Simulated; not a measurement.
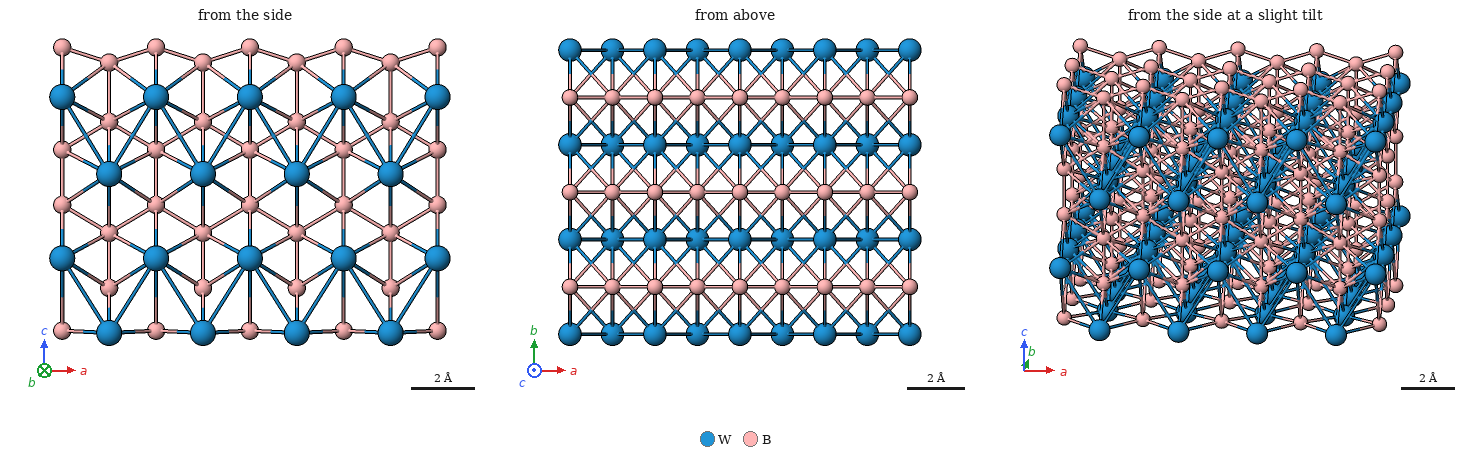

A ball-and-stick picture of a periodic slab, seen from the side, from above and from the side at a slight tilt. The surface normal points up in side views; the vacuum is left out. 4×3 cells are drawn in the plane, with atoms at the edges repeated.

The cell holds 8 B, 4 W. The slab was cut from bulk B2W (P6/mmm).

### Give the thickness from the bottom atom to the top atom.

About 9 Å from the lowest to the highest atom.

### Which (hkl) is this?

(1 0 0).

Run with an electronic-structure code, DFT PBE, scalar-relativistic, plane waves, PAW and these settings: plane waves up to 420 eV, Brillouin-zone sampling on an 11×10×1 mesh, Gaussian smearing of 0.1 eV, no spin polarisation.

### What is the work function on either side?

4.97 eV at the top and 4.40 eV at the bottom.

It goes back to a structure based on an entry of the Crystallography Open Database, from which, or from its relaxed cell, a slab was cut. The atoms were relaxed in a fixed cell with DFT PBE, scalar-relativistic, plane waves, PAW.

The PBE relaxation behind this (12 atoms in its input) took 4.9 min on 2 threads of Arm Neoverse V1, with a peak memory of 0.7 GiB. Command: `dft run input.yaml --threads 2 --pin off --max-ram 5632MiB --backend cpu --events-out ev --progress --plain --runs-dir out`. The host was shared, and the program was a development build.
